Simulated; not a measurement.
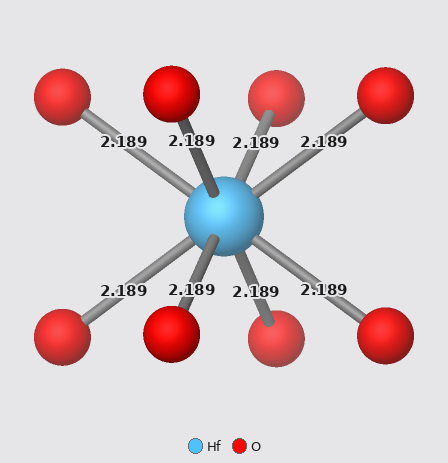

The surroundings of site Hf1 (at 0.000, 0.000, 0.000) in HfO₂ (Fm-3m, No. 225), with bond lengths in Å.

Origin of the cell: the geometry relaxed with the program, DFT, HSE06, plane waves, PAW.

```yaml
crystal:
  lattice:
    - [5.05619, 0.00000, 0.00000]
    - [0.00000, 5.05619, 0.00000]
    - [0.00000, 0.00000, 5.05619]
  atoms:
    - { symbol: Hf, position: [0.00000, 0.00000, 0.00000] }
    - { symbol: O, position: [0.25000, 0.75000, 0.75000] }
    - { symbol: O, position: [0.25000, 0.25000, 0.75000] }
    - { symbol: Hf, position: [0.00000, 0.50000, 0.50000] }
    - { symbol: O, position: [0.25000, 0.25000, 0.25000] }
    - { symbol: O, position: [0.25000, 0.75000, 0.25000] }
    - { symbol: Hf, position: [0.50000, 0.00000, 0.50000] }
    - { symbol: O, position: [0.75000, 0.75000, 0.25000] }
    - { symbol: O, position: [0.75000, 0.25000, 0.25000] }
    - { symbol: Hf, position: [0.50000, 0.50000, 0.00000] }
    - { symbol: O, position: [0.75000, 0.25000, 0.75000] }
    - { symbol: O, position: [0.75000, 0.75000, 0.75000] }
```

Bond valence s = exp((R0 − d)/b), R0 fitted to published crystal structures with b = 0.37 Å; R0 in Å: Hf4+–O 1.921.

> Calculate the bond-valence sum of Hf1 from the bonds drawn.

8 × 0.485 = 3.88 v.u., against a formal valence of 4: underbonded (bonds long for this ion) by 0.12.

> And over the whole structure?

| site | x, y, z | formal valence | bond-valence sum | difference |
| --- | --- | --- | --- | --- |
| Hf1 | 0.000, 0.000, 0.000 | +4 | 3.92 | -0.08 |
| O1 | 0.250, 0.750, 0.750 | −2 | 1.96 | -0.04 |

These sums include all anions within 5 Å. The global instability index (root mean square of the differences over all atoms) is 0.05 v.u.: little strain.

The HSE06 relaxation behind this (3 atoms in its input) took 2.6 min on 2 threads of Arm Neoverse N1. The command was `dft run input.yaml --threads 2 --pin off --max-ram 2211MiB --backend cpu --events-out ev --progress --plain --runs-dir out`. The host was shared, and the program was a development build.
